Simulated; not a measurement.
# BaTiO3: geometry relaxation (part 1 of 2)

System: BaTiO3 (Pm-3m, 5 atoms in the cell).
Method: DFT PBE, scalar-relativistic, plane waves, PAW, no spin polarisation.

The structure derives from an entry of the Crystallography Open Database.

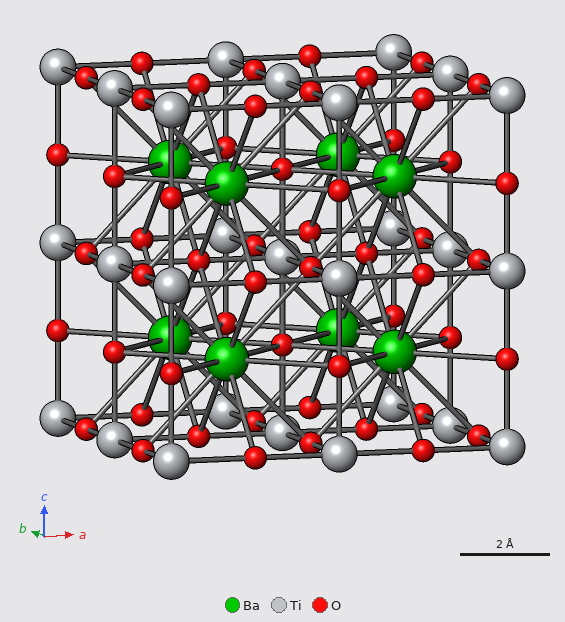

Figure 1. The input geometry (ball-and-stick view of the cell of the calculation, repeated 2 × 2 × 2, seen slightly off an axis). An atom can appear more than once, as a periodic image.

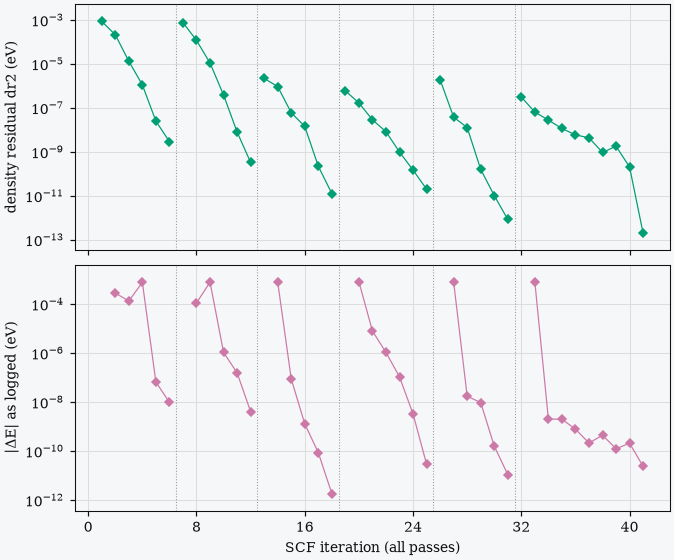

Figure 2. Convergence of the self-consistent field: density residual dr2 and size of the energy change against the SCF iteration. The dotted lines part the SCF passes of the relaxation: geometry steps, rejected trials and re-solves on a re-selected basis. The 6 passes take 6 to 10 iterations each, 41 in all.

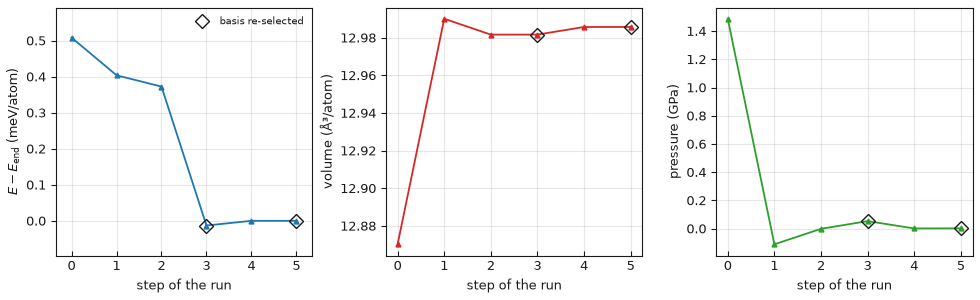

Figure 3. Progress of the relaxation, step by step (the first geometry is step 0 here and step 1 in the log). The atoms keep their places relative to the cell (all moves are under 0.005 Å). After 3 geometry steps the energy has fallen by 0.5 meV per atom. All forces vanish by symmetry, so only the cell relaxes. The pressure goes from 1.49 to 0.00 GPa. The energy change given includes the shifts at the re-selections in mid-walk, which come without any move. A last SCF at the same geometry on a re-selected plane-wave basis shifts the energy by next to nothing (0.0 meV per atom).

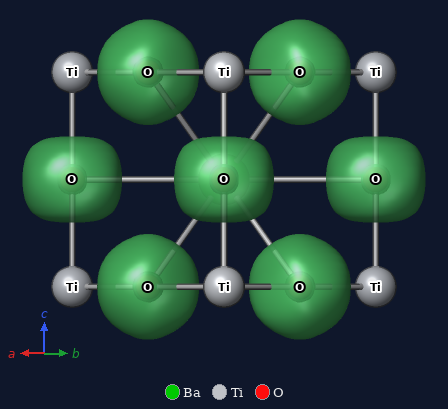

Figure 4. Isosurface of the electron localisation function at 0.6 (green), seen along [110]. Core shells and regions of very low density are left out. Sticks mark near contacts. The outline is the cell set on symmetry axes. Along the contacts the grid gives the following. Ti–O (2.01 Å): the ELF is about 0.20 at the midpoint. Ba–O (2.84 Å): the ELF is about 0.10 at the midpoint, which marks a contact without a shared pair. In a PAW calculation such maps are meaningful between the atoms, not at the nuclei.

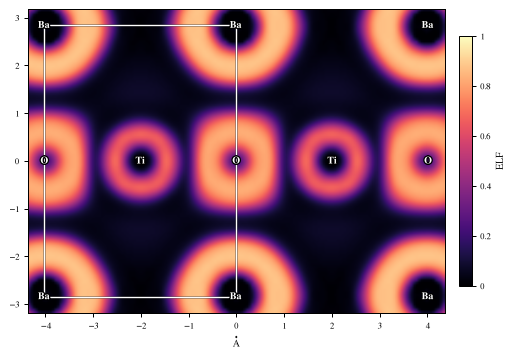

Figure 5. Electron localisation function on the (011) plane of the conventional cell. The section cuts through Ba, Ti and O sites. Ti–O (2.01 Å): the ELF is about 0.20 at the midpoint. The strong features right at Ba and Ti lie inside the PAW spheres (semicore, d or f shells) and say nothing about bonding.

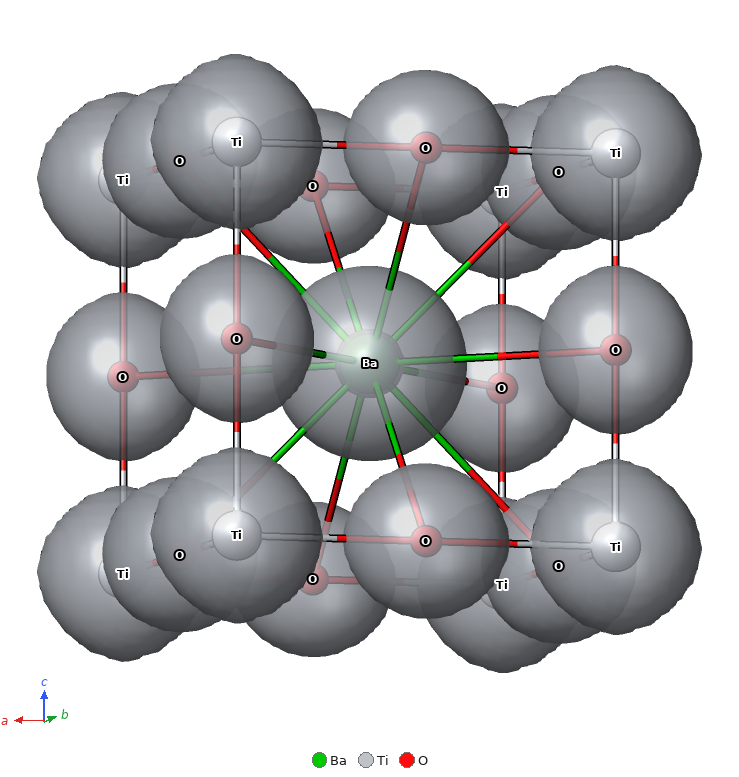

Figure 6. Isosurface of the valence charge density (pseudo) at 0.8 e/Å³ (grey), seen at an oblique angle. Sticks mark near contacts. The outline is the cell set on symmetry axes. At this value the density breaks into separate islands; it holds about 70 % of the electrons treated as valence (semicore included). It is pinched off along the Ti–O (2.01 Å) and Ba–O (2.84 Å) contacts. On the grid the lowest density along these lines, outside the cores, is 0.62 e/Å³ (Ti–O, 2.01 Å) and 0.17 e/Å³ (Ba–O, 2.84 Å).

These pictures come from the run below.

**Input**
```yaml
crystal:
  lattice:
    - [4.0073, 0.0, 0.0]
    - [0.0, 4.0073, 0.0]
    - [0.0, 0.0, 4.0073]
  atoms:
    - { symbol: Ba, position: [0.5, 0.5, 0.5] }
    - { symbol: Ti, position: [0.0, 0.0, 0.0] }
    - { symbol: O, position: [0.5, 0.0, 0.0] }
    - { symbol: O, position: [0.0, 0.5, 0.0] }
    - { symbol: O, position: [0.0, 0.0, 0.5] }
basis:
  ecutwfc: 420
kpoints:
  mp_grid: { grid: [8, 8, 8] }
hamiltonian:
  xc: pbe
scf:
  occupations: { method: gaussian, width: 0.02 }
output:
  forces: true
  stress: true
  eigenvalues: true
  write_density: true
  write_potential: true
  elf: true
  volumetric_format: npy
relax:
  adjacent_minimum: "off"
  f_tol: 0.005
  max_steps: 80
  cell: { stress_tol: 0.05 }
```

Launch command:
```bash
dft run input.yaml --threads 4 --pin off --max-ram 10240MiB --backend cpu --events-out ev --progress --plain --runs-dir out
```

**Output**
```
Engine: dft, x86_64-unknown-linux-gnu
Pseudopotentials: kind: paw
Pseudopotential: Ba, paw, valence charge 10, recommended cutoff 420 eV (normal), Ba.paw
Pseudopotential: Ti, paw, valence charge 12, recommended cutoff 420 eV (normal), Ti.paw
Pseudopotential: O, paw, valence charge 6, recommended cutoff 420 eV (normal), O.paw
Functional definition: PBE
  parameter kappa = 0.804
  parameter beta = 0.06672455060314922
  exchange = pbe_x(kappa = kappa, mu = beta*pi^2/3)
  correlation = pbe_c(beta = beta)
Crystal: 5 atoms, lattice volume = 64.351 Å³
Basis set: ecut = 420 eV, 1237 PW (Γ), exchange–correlation on 54×54×54 points (8 copies of the dense FFT grid, shifted against one another)
Bands: 25, of which v1, the nominal top of the filled ones, is band 20 counted from 1 (19 counted from 0)
Symmetry: 48 space group operations
Space group: Pm-3m (ITA 221), of the structure as read, at distance tolerance 4.0e-5 Å
k-points: 35 of 512
Non-local potential: Ba, projectors of the file, l = 0: 3, l = 1: 2, l = 2: 2, l = 3: 2
Non-local potential: Ti, projectors of the file, l = 0: 3, l = 1: 2, l = 2: 3, l = 3: 1
Non-local potential: O, projectors of the file, l = 0: 2, l = 1: 2, l = 2: 1
PAW form: soft (Blöchl's): semilocal exchange-correlation on the pseudo side does not see the compensation charge
PAW one-centre angular grid: Ba, 194 points (default); XC on 64 Gauss nodes
PAW one-centre angular grid: Ti, 590 points (default); XC on 64 Gauss nodes
PAW one-centre angular grid: O, 110 points (default); XC on 64 Gauss nodes
Initial density: superposition of atomic densities (neutral atoms: chi_scale 0, normalization atom), corrected by the library's trained network
Initial wavefunctions: pseudopotential atomic-orbital guess
Functional: x = pbe(κ = 0.804, μ = 0.2195149727645171), c = pbe(β = 0.06672455060314922)
SCF iter   1: F=—  HF=-10159.562722 eV  |F-HF|=—  |Δ(HF+E_count)|=         —  Δρ=1.60e-3  dr2=8.57e-4  ethr=1.77e-3  ⟨swp⟩=6.4  Hψ=4403  notcnv=0
preconditioner: auto → Resta (q_TF=auto, 2.520 Å⁻¹)  ε∞=5.9  [insulator: Δε(μ)=1.789 eV  Ē_g=11.803 eV  σ=0.020 eV  W_gap=1.00  n_scr=18 (ndim 8)  ℏωp=26.2 eV  f_vac=0.000  D(μ)=0.00/eV (n_scr^D=0)  ε∞_Penn≈5.9]
SCF iter   2: F=—  HF=-10159.563001 eV  |F-HF|=—  |Δ(HF+E_count)|=   2.80e-4  Δρ=7.73e-4  dr2=2.11e-4  ethr=2.14e-6  ⟨swp⟩=2.0  Hψ=1867  notcnv=0  defer=10
SCF iter   3: F=—  HF=-10159.563134 eV  |F-HF|=—  |Δ(HF+E_count)|=   1.33e-4  Δρ=1.08e-4  dr2=1.32e-5  ethr=5.28e-7  ⟨swp⟩=2.8  Hψ=1369  notcnv=0  defer=14
SCF iter   4: F=—  HF=-10159.563901 eV  |F-HF|=—  |Δ(HF+E_count)|=   7.67e-4  Δρ=4.55e-5  dr2=1.11e-6  ethr=3.29e-8  ⟨swp⟩=2.0  Hψ=1500  notcnv=0  defer=14
iter 5 did not close the SCF: its close was put off for the readings that it lacked (scf_convergence_deferred on its scf_iter line)
SCF iter   5: F=-10159.563901 eV  HF=-10159.563901 eV  |F-HF|=3.02e-9  |Δ(HF+E_count)|=   6.52e-8  Δρ=8.15e-6  dr2=2.50e-8  ethr=2.78e-9  ⟨swp⟩=2.1  Hψ=1327  notcnv=0  defer=14
SCF iter   6: F=-10159.563901 eV  HF=-10159.563901 eV  |F-HF|=1.18e-9  |Δ(HF+E_count)|=   9.73e-9  Δρ=3.16e-6  dr2=2.89e-9  ethr=6.25e-11  ⟨swp⟩=9.9  Hψ=6417  notcnv=0
SCF 1 converged in 6 iterations: F = -10159.563901 eV  dr2 = 2.89e-9
  greatest PAW one-centre occupation: 0.999 electrons in one spin orbital (limit 2), on the Ti atom at site 1 (counted from 0), in its partial waves of l = 0
relax step   1: F+E_penalty+E_count = -10159.56390110 eV  Δ(F+E_penalty+E_count) = +0.000e0 eV  max|allowed force component| = 1.154e-28 eV/Å  Δτ_max = 0.0000 Å  P = +1.487 GPa  Ω = 64.351 Å³  (6 SCF iters, dr2 threshold 1.00e-7 eV, accepted)
Crystal: 5 atoms, lattice volume = 64.950 Å³
Basis set: ecut = 420 eV, 1309 PW (Γ), exchange–correlation on 54×54×54 points (8 copies of the dense FFT grid, shifted against one another)
Initial density: handed on by an earlier stage of this run
Initial wavefunctions: those handed on with the density
iter 1 solved again at ethr=1.91e-6 eV; its pass at ethr=3.10e-3 eV (dr2=7.64e-4 eV) is discarded
SCF iter   1: F=—  HF=-10159.563755 eV  |F-HF|=—  |Δ(HF+E_count)|=         —  Δρ=1.18e-3  dr2=7.58e-4  ethr=1.91e-6  ⟨swp⟩=2.1  Hψ=4573  notcnv=0
preconditioner: auto → Resta (q_TF=auto, 2.517 Å⁻¹)  ε∞=5.9  [insulator: Δε(μ)=1.770 eV  Ē_g=11.752 eV  σ=0.020 eV  W_gap=1.00  n_scr=18 (ndim 8)  ℏωp=26.1 eV  f_vac=0.000  D(μ)=0.00/eV (n_scr^D=0)  ε∞_Penn≈5.9]
SCF iter   2: F=—  HF=-10159.563644 eV  |F-HF|=—  |Δ(HF+E_count)|=   1.11e-4  Δρ=4.19e-4  dr2=1.18e-4  ethr=1.90e-6  ⟨swp⟩=2.2  Hψ=1184  notcnv=0
SCF iter   3: F=—  HF=-10159.564423 eV  |F-HF|=—  |Δ(HF+E_count)|=   7.79e-4  Δρ=1.20e-4  dr2=1.09e-5  ethr=2.94e-7  ⟨swp⟩=2.4  Hψ=1326  notcnv=0
iter 4 did not close the SCF: its close was put off for the readings that it lacked (scf_convergence_deferred on its scf_iter line)
SCF iter   4: F=-10159.564424 eV  HF=-10159.564424 eV  |F-HF|=9.60e-9  |Δ(HF+E_count)|=   1.06e-6  Δρ=2.36e-5  dr2=3.84e-7  ethr=2.73e-8  ⟨swp⟩=2.3  Hψ=1252  notcnv=0
iter 5 did not close the SCF: its close was put off for the readings that it lacked (scf_convergence_deferred on its scf_iter line)
SCF iter   5: F=-10159.564424 eV  HF=-10159.564424 eV  |F-HF|=1.43e-9  |Δ(HF+E_count)|=   1.55e-7  Δρ=4.09e-6  dr2=7.97e-9  ethr=9.61e-10  ⟨swp⟩=2.2  Hψ=1414  notcnv=0
SCF iter   6: F=-10159.564424 eV  HF=-10159.564424 eV  |F-HF|=2.71e-10  |Δ(HF+E_count)|=   4.04e-9  Δρ=7.06e-7  dr2=3.28e-10  ethr=1.99e-11  ⟨swp⟩=5.9  Hψ=5339  notcnv=0
SCF 2 converged in 6 iterations: F = -10159.564424 eV  dr2 = 3.28e-10
relax step   2: F+E_penalty+E_count = -10159.56442423 eV  Δ(F+E_penalty+E_count) = -5.231e-4 eV  max|allowed force component| = 1.328e-29 eV/Å  Δτ_max = 0.0000 Å  P = -0.111 GPa  Ω = 64.950 Å³  energy of the carried Pulay correction = -2.026e-3 eV  (6 SCF iters, dr2 threshold 5.00e-7 eV, accepted)
Crystal: 5 atoms, lattice volume = 64.908 Å³
iter 1 solved again at ethr=5.86e-9 eV; its pass at ethr=3.10e-3 eV (dr2=2.34e-6 eV) is discarded
SCF iter   1: F=—  HF=-10159.563793 eV  |F-HF|=—  |Δ(HF+E_count)|=         —  Δρ=6.84e-5  dr2=2.18e-6  ethr=5.86e-9  ⟨swp⟩=2.0  Hψ=4494  notcnv=0
preconditioner: auto → Resta (q_TF=auto, 2.517 Å⁻¹)  ε∞=5.9  [insulator: Δε(μ)=1.786 eV  Ē_g=11.764 eV  σ=0.020 eV  W_gap=1.00  n_scr=18 (ndim 8)  ℏωp=26.1 eV  f_vac=0.000  D(μ)=0.00/eV (n_scr^D=0)  ε∞_Penn≈5.9]
SCF iter   2: F=—  HF=-10159.564581 eV  |F-HF|=—  |Δ(HF+E_count)|=   7.88e-4  Δρ=3.88e-5  dr2=9.32e-7  ethr=5.45e-9  ⟨swp⟩=2.0  Hψ=1577  notcnv=0
SCF iter   3: F=—  HF=-10159.564581 eV  |F-HF|=—  |Δ(HF+E_count)|=   8.76e-8  Δρ=8.70e-6  dr2=6.00e-8  ethr=2.33e-9  ⟨swp⟩=2.1  Hψ=1420  notcnv=0
iter 4 did not close the SCF: its close was put off for the readings that it lacked (scf_convergence_deferred on its scf_iter line)
SCF iter   4: F=-10159.564581 eV  HF=-10159.564581 eV  |F-HF|=8.97e-9  |Δ(HF+E_count)|=   1.28e-9  Δρ=4.18e-6  dr2=1.43e-8  ethr=1.50e-10  ⟨swp⟩=2.1  Hψ=1250  notcnv=0
iter 5 did not close the SCF: its close was put off for the readings that it lacked (scf_convergence_deferred on its scf_iter line)
SCF iter   5: F=-10159.564581 eV  HF=-10159.564581 eV  |F-HF|=9.28e-11  |Δ(HF+E_count)|=  8.55e-11  Δρ=8.03e-7  dr2=2.20e-10  ethr=3.58e-11  ⟨swp⟩=2.3  Hψ=1347  notcnv=0
SCF iter   6: F=-10159.564581 eV  HF=-10159.564581 eV  |F-HF|=3.64e-12  |Δ(HF+E_count)|=  1.82e-12  Δρ=1.60e-7  dr2=1.26e-11  ethr=1.00e-12  ⟨swp⟩=4.7  Hψ=4638  notcnv=0
SCF 3 converged in 6 iterations: F = -10159.564581 eV  dr2 = 1.26e-11
relax step   3: F+E_penalty+E_count = -10159.56458074 eV  Δ(F+E_penalty+E_count) = -1.565e-4 eV  max|allowed force component| = 1.030e-29 eV/Å  Δτ_max = 0.0000 Å  P = -0.001 GPa  Ω = 64.908 Å³  energy of the carried Pulay correction = -1.885e-3 eV  (6 SCF iters, accepted)
Initial wavefunctions: pseudopotential atomic-orbital guess (no wavefunctions were taken with the density)
iter 1 solved again at ethr=2.95e-8 eV; its pass at ethr=3.10e-3 eV (dr2=1.18e-5 eV) is discarded
```
